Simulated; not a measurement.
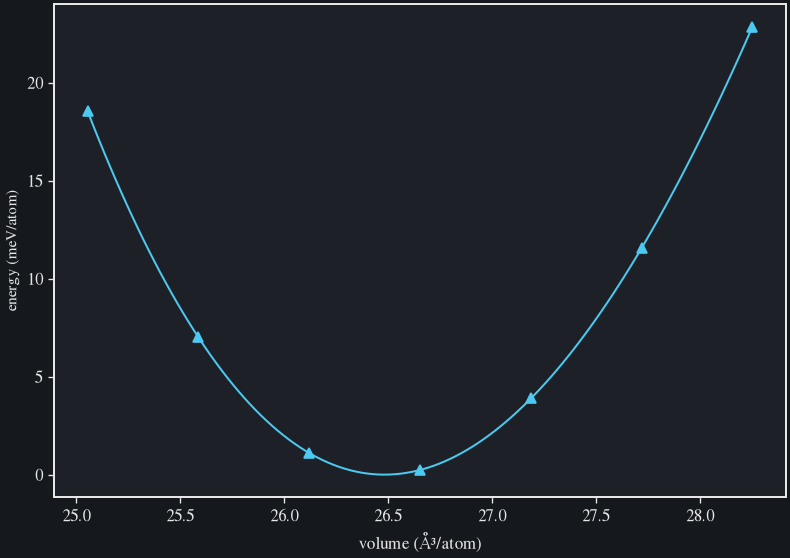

The figure shows the energy against volume.

Calculation: plane-wave DFT, no spin polarisation; energies at scaled volumes of the given cell, shape and fractions fixed, counted from the fit's minimum, third-order Birch-Murnaghan fit. Level: HSE06.

For which of these solids was it computed?
A. Pd, Im-3m (No. 229)
B. In, Im-3m (No. 229)
C. Sb, P6_3/mmc (No. 194)
D. HfC, Fm-3m (No. 225)

Answer. C, Sb: energy from 0.23 meV/atom to 22.84 meV/atom, V0 26.48 Å³/atom, B0 69.7 GPa. The others give: Pd, energy from 0.44 meV/atom to 55.27 meV/atom, V0 15.05 Å³/atom, B0 159 GPa; In, energy from 0.31 meV/atom to 15.30 meV/atom, V0 26.43 Å³/atom, B0 43.4 GPa; HfC, energy from 0.30 meV/atom to 37.37 meV/atom, V0 12.5 Å³/atom, B0 245 GPa.

For In, limits of the calculation: coarse k mesh.

For Pd, limits of the calculation: coarse k mesh.

For Sb, limits of the calculation: the atomic fractions, and in a volume scan the shape, are frozen while scaling, which makes layered, chain and framework solids too stiff.

Run times: 4 timed runs behind this (HSE06 equation of state) needed 50 s to 3.6 min of wall time each, on 2 threads of AMD EPYC 7R13 (Zen 3). The hosts were shared with other jobs. The program was a development build.
